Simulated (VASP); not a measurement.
# Sr: 7 runs along one coordinate

System: Sr (4 atoms in the cell).
Method: Kohn-Sham DFT of a periodic cell, PBE, VASP PAW PBE potentials, recommended, no spin polarisation (VASP 6.6.1).

The 7 runs differ only in the geometry, by an even scaling of the cell at fixed fractional positions. The structure derives from a Materials Project entry.

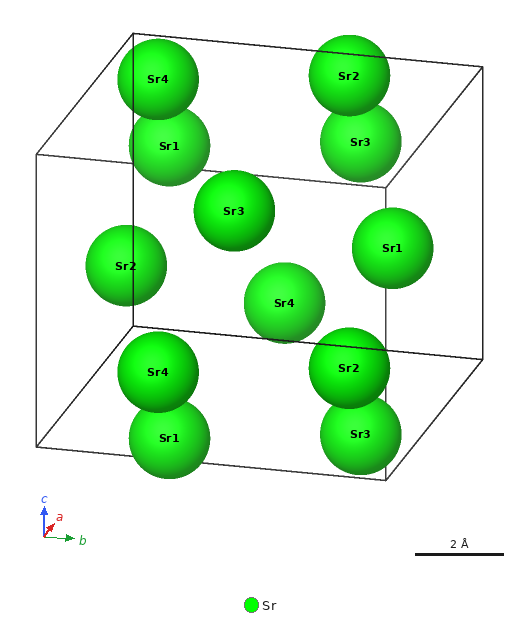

Figure 1. The structure of run 4 (spheres-only view of the cell 2 times as large as that of the calculation, set on its symmetry axes, seen at an oblique angle; atoms are numbered from 1 in the order of the input).

**INCAR of run 4**
```
PREC     = Accurate       # precision mode
ENCUT    = 520            # plane-wave cutoff, eV
EDIFF    = 1E-7           # SCF threshold, eV
ISMEAR   = -1             # smearing method
SIGMA    = 0.05           # smearing width, eV
LREAL    = F              # projectors in reciprocal space
LASPH    = T              # aspherical terms in the spheres
NELM     = 100            # most SCF steps
ALGO     = Normal         # electronic algorithm
ISIF     = 2              # what is computed and relaxed
LWAVE    = F              # write WAVECAR
LCHARG   = T              # write CHGCAR
GGA      = PE             # functional
LELF     = T              # ELF
LVHAR    = T            
NBANDS   = 28             # bands
```

**KPOINTS of run 4**
```
regular mesh
0
Gamma
  5 5 5
```

**POSCAR of run 4**
```
Sr
1.0
   -4.1585048905      4.1585048905      3.5768060722
    4.1585048905     -4.1585048905      3.5768060722
    4.1585048905      4.1585048905     -3.5768060722
Sr
4
Direct
    0.3354504800      0.1645495200      0.5000000000
    0.6645495200      0.8354504800      0.5000000000
    0.8354504800      0.3354504800      0.1709009600
    0.1645495200      0.6645495200      0.8290990400
```

Command:
```bash
cat potpaw_PBE.64/Sr_sv/POTCAR > POTCAR
mpirun -np 1 vasp_std > vasp.out
```

Lattice vectors (Å) and fractional positions of run 4:
```
  -4.158505    4.158505    3.576806
   4.158505   -4.158505    3.576806
   4.158505    4.158505   -3.576806
Sr  0.335450  0.164550  0.500000
Sr  0.664550  0.835450  0.500000
Sr  0.835450  0.335450  0.170901
Sr  0.164550  0.664550  0.829099
```

Run 2 has the same physical settings and fractional positions; its lattice vectors (Å) are:
```
  -4.102302    4.102302    3.528465
   4.102302   -4.102302    3.528465
   4.102302    4.102302   -3.528465
```

**Results, with one run withheld**

| run | volume per atom (Å³) | free energy per atom, from the lowest run given (meV) | pressure (GPa) |
| --- | --- | --- | --- |
| 1 | 58.143 | 1.67 | 0.32 |
| 2 | 59.380 | ? | ? |
| 3 | 60.617 | 0.00 | −0.11 |
| 4 | 61.854 | 1.48 | −0.29 |
| 5 | 63.091 | 4.33 | −0.46 |
| 6 | 64.328 | 8.43 | −0.62 |
| 7 | 65.566 | 13.68 | −0.76 |

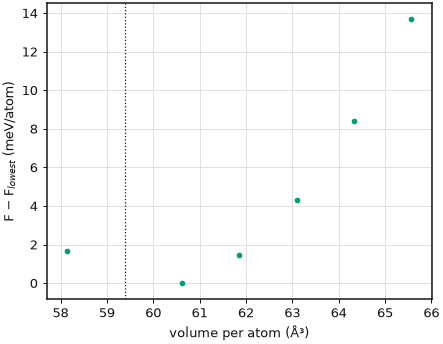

Figure 2. Free energy per atom of the runs given; the dotted line marks run 2.

Fit the runs given and predict run 2.

A cubic polynomial in V^(−2/3) (the Birch–Murnaghan form), fitted to the 6 runs given, misses them by under 0.01 meV per atom. With x = V^(−2/3) − 0.06371 Å⁻², it reads F = 2.1146 − 3015 x + 9.944e+05 x² − 4.7707e+06 x³ (meV per atom). At run 2 it gives 0.02 meV per atom, and the run itself gives 0.02. The slope of the fit gives a pressure −dF/dV of 0.10 GPa there, and the run prints 0.10 GPa. The fit has its minimum at 60.007 Å³ per atom, where V d²F/dV² gives 9.82 GPa. Cell shape and fractional positions are held, so this is the stiffness under even scaling; the relaxed bulk modulus wasn't computed.

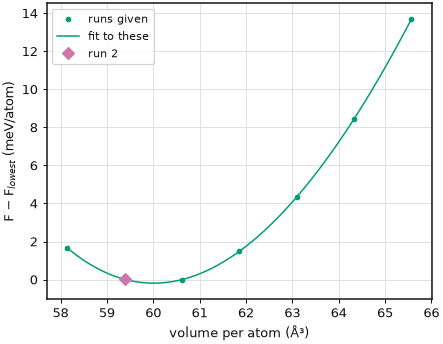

Figure 3. The fit and the withheld run.

**OSZICAR and lines of OUTCAR (run 2)**
```
N       E                     dE             d eps       ncg     rms          rms(c)
DAV:   1     0.277950223631E+03    0.27795E+03   -0.18356E+04  1040   0.120E+03
DAV:   2     0.196613572992E+02   -0.25829E+03   -0.25507E+03  1172   0.290E+02
DAV:   3    -0.442774708938E+01   -0.24089E+02   -0.23892E+02  1604   0.630E+01
DAV:   4    -0.595195112060E+01   -0.15242E+01   -0.15190E+01  1444   0.151E+01
DAV:   5    -0.603779787209E+01   -0.85847E-01   -0.85813E-01  1492   0.288E+00    0.226E+01
DAV:   6    -0.596880329154E+01    0.68995E-01   -0.18862E-01  1200   0.197E+00    0.121E+01
DAV:   7    -0.596980090683E+01   -0.99762E-03   -0.12254E-01  1288   0.187E+00    0.118E+00
DAV:   8    -0.596883344288E+01    0.96746E-03   -0.16713E-02  1472   0.515E-01    0.186E-01
DAV:   9    -0.596906267031E+01   -0.22923E-03   -0.96956E-04  1424   0.112E-01    0.792E-02
DAV:  10    -0.596914444675E+01   -0.81776E-04   -0.52662E-05  1268   0.375E-02    0.192E-02
DAV:  11    -0.596915644879E+01   -0.12002E-04   -0.59641E-06  1488   0.118E-02    0.826E-03
DAV:  12    -0.596915948291E+01   -0.30341E-05   -0.17560E-06  1336   0.723E-03    0.309E-03
DAV:  13    -0.596915859430E+01    0.88861E-06   -0.26026E-07  1040   0.244E-03    0.112E-03
DAV:  14    -0.596915830409E+01    0.29022E-06   -0.32087E-08   720   0.129E-03    0.190E-04
DAV:  15    -0.596915836811E+01   -0.64027E-07   -0.56574E-09   720   0.494E-04
   1 F= -.59691584E+01 E0= -.59464800E+01  d E =-.453567E-01
[... from OUTCAR:]
  free energy    TOTEN  =        -5.96915837 eV
  energy without entropy =       -5.92380162  energy(sigma->0) =       -5.94647999
 E-fermi :   1.2592     XC(G=0):  -7.0774     alpha+bet : -5.6823
  free  energy   TOTEN  =        -5.9691583681 eV
  energy  without entropy=       -5.9238016207  energy(sigma->0) =       -5.94647999
```

Wall times with 4 atoms in the input: PBE equation of state (6 runs), 83 s to 1.7 min each; PBE single point, 1.9 min. They ran on one MPI rank of AMD EPYC 9R45 (Zen 5). This isn't a like-for-like benchmark. The hosts were shared, so the times are rough.
